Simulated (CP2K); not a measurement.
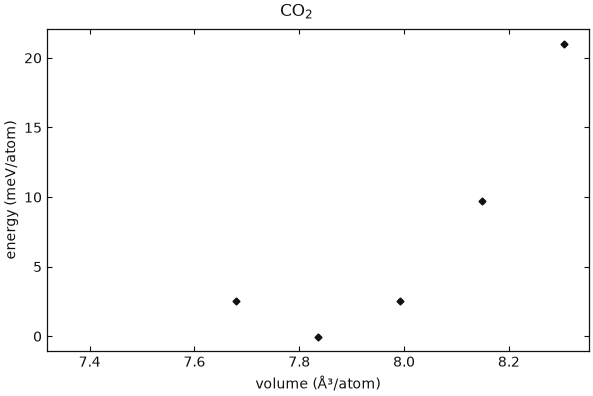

Plotted: energy against volume for CO₂, space group I-42d (No. 122).

Cell as given: a = 4.109 Å, b = 4.109 Å, c = 4.109 Å, α = 122.55°, β = 122.55°, γ = 85.63°; 6 atoms.

How it was computed, with CP2K 2026.2: DFT in Gaussian orbitals with a plane-wave density, no spin polarisation; energies at scaled volumes of the given cell, shape and fractions fixed, counted from the fit's minimum, third-order Birch-Murnaghan fit. Level: PBEsol.

- k mesh: 9×9×9
- occupations: Fermi–Dirac
- smearing width: 0.05 eV
- potentials: GTH PBE with UZH TZVP basis
- density cutoff: 8163 eV
- program settings: ngrids 5, basis sets O TZVP-MOLOPT-PBE-GTH-q6, basis sets C TZVP-MOLOPT-PBE-GTH-q4, cutoff ry 600 Ry, rel cutoff ry 60 Ry

The points at volume 7.3655 Å³/atom and 7.5222 Å³/atom are left out of the plot. What values does the calculation give there?

```
volume (Å³/atom)  energy (meV/atom)
          7.3655              25.77
          7.5222              11.18
```

Keep in mind: the atomic fractions, and in a volume scan the shape, are frozen while scaling, which makes layered, chain and framework solids too stiff.

The PBEsol equation of state behind this (6 atoms in its input) needed 4.3 min of wall time on 3 threads of Arm Neoverse V1. The host was shared with other jobs, which can slow a run.
